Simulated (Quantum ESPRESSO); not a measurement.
# Energy of YbP along an even scaling of the cell

System: YbP (Fm-3m, 2 atoms in the cell).
Method: Kohn-Sham DFT of a periodic cell, PBEsol, SSSP 1.3 efficiency PBE, spin-polarised (Quantum ESPRESSO 7.5).

The 7 runs differ only in the geometry, by an even scaling of the cell at fixed fractional positions. The structure derives from an entry of the Crystallography Open Database.

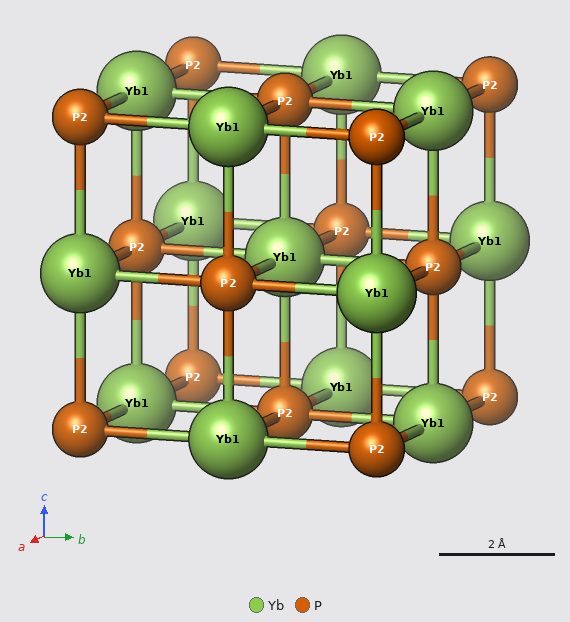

Figure 1. The structure of run 4 (ball-and-stick view of the cell 4 times as large as that of the calculation, set on its symmetry axes, seen slightly off an axis; atoms are numbered from 1 in the order of the input). An atom can appear more than once, as a periodic image.

### Input of run 4
```
&CONTROL
  calculation = 'scf'
  prefix = 'pwscf'
  outdir = './tmp'
  pseudo_dir = './pseudo'
  tstress = .true.
  disk_io = 'nowf'
/
&SYSTEM
  ibrav = 0
  nat = 2
  ntyp = 2
  ecutwfc = 55
  ecutrho = 440
  nbnd = 25
  input_dft = 'pbesol'
  occupations = 'smearing'
  smearing = 'fd'
  degauss = 0.00367493
  nspin = 2
  starting_magnetization(1) = 0.0417
  starting_magnetization(2) = 0
/
&ELECTRONS
  conv_thr = 4d-10
  electron_maxstep = 120
  mixing_beta = 0.3
/
ATOMIC_SPECIES
Yb   173.0540 Yb.paw.z_24.atompaw.wentzcovitch.v1.2.upf
P     30.9738 P.pbe-n-rrkjus_psl.1.0.0.UPF
CELL_PARAMETERS angstrom
   0.0000000000    2.7757500000    2.7757500000
   2.7757500000    0.0000000000    2.7757500000
   2.7757500000    2.7757500000    0.0000000000
ATOMIC_POSITIONS crystal
Yb     0.5000000000    0.5000000000    0.5000000000
P      0.0000000000    0.0000000000    0.0000000000
K_POINTS automatic
8 8 8 0 0 0
```

Command:
```bash
OMP_NUM_THREADS=1 mpirun -n 2 pw.x -nk 2 -in pw.in > pw.out
```

Lattice vectors (Å) and fractional positions of run 4:
```
   0.000000    2.775750    2.775750
   2.775750    0.000000    2.775750
   2.775750    2.775750    0.000000
Yb  0.500000  0.500000  0.500000
P   0.000000  0.000000  0.000000
```

Run 5 differs from it as follows:
```diff
-   0.0000000000    2.7757500000    2.7757500000
-   2.7757500000    0.0000000000    2.7757500000
-   2.7757500000    2.7757500000    0.0000000000
+   0.0000000000    2.7941329861    2.7941329861
+   2.7941329861    0.0000000000    2.7941329861
+   2.7941329861    2.7941329861    0.0000000000
```

### Results, with one run withheld

```tsv
run	volume per atom (Å³)	free energy per atom, from the lowest run given (meV)	pressure (GPa)
1	20.103	8.55	3.22
2	20.531	2.00	1.46
3	20.959	0.00	−0.19
4	21.387	2.11	−1.54
5	21.814	?	?
6	22.242	17.11	−4.04
7	22.670	29.32	−5.15
```

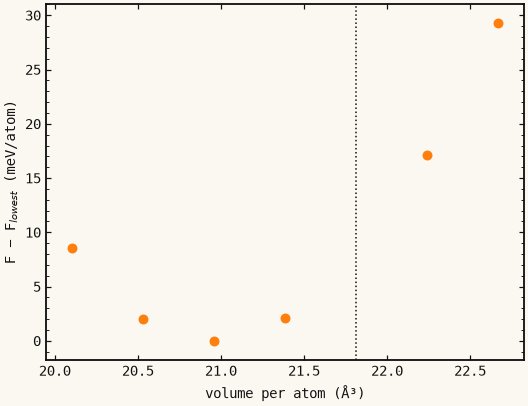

Figure 2. Free energy per atom of the runs given; the dotted line marks run 5.

Fit the runs given and predict run 5.

A cubic polynomial in V^(−2/3) (the Birch–Murnaghan form), fitted to the 6 runs given, misses them by under 0.01 meV per atom. With x = V^(−2/3) − 0.13021 Å⁻², it reads F = 1.2442 − 1788.6 x + 6.4144e+05 x² − 35447 x³ (meV per atom). At run 5 it gives 7.93 meV per atom, and the run itself gives 7.93. The slope of the fit gives a pressure −dF/dV of −2.83 GPa there, and the run prints −2.90 GPa. The two needn't agree exactly: the fit is approximate, and the printed stress carries an error of its own. The fit has its minimum at 20.946 Å³ per atom, where V d²F/dV² gives 75.5 GPa: the bulk modulus at this level, since symmetry fixes the shape and the positions.

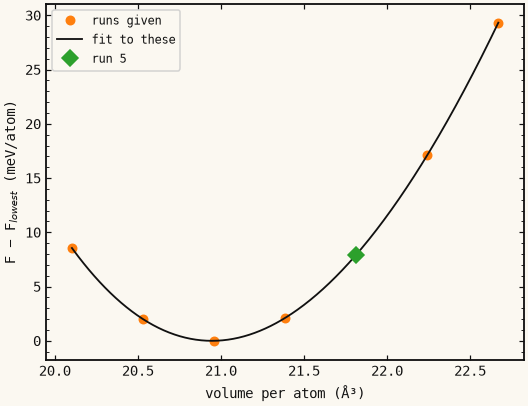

Figure 3. The fit and the withheld run.

### Some lines of the output (run 5)
```
[...]
     total energy              =   -1016.66006948 Ry
     total energy              =   -1016.66003768 Ry
     total energy              =   -1016.66007179 Ry
     total energy              =   -1016.66007295 Ry
     total energy              =   -1016.66007281 Ry
     total energy              =   -1016.66007291 Ry
     total energy              =   -1016.66007299 Ry
     total energy              =   -1016.66007300 Ry
     total energy              =   -1016.66007303 Ry
     the Fermi energy is    11.4602 ev
!    total energy              =   -1016.66007303 Ry
     The total energy is F=E-TS. E is the sum of the following terms:
     Computing stress (Cartesian axis) and pressure
          total   stress  (Ry/bohr**3)                   (kbar)     P=      -29.00
```

Notes: Further notes kept with the run: potentials made for another functional. Points of doubt noted for this run: potentials made for another functional.

Cost: 7 timed runs behind this (PBEsol single point; inputs of 2 atoms) took 68 s to 2.2 min of wall time each (median 71 s), on 2 MPI ranks of Intel Xeon Platinum 8559C (Emerald Rapids). The hosts were shared with other jobs.
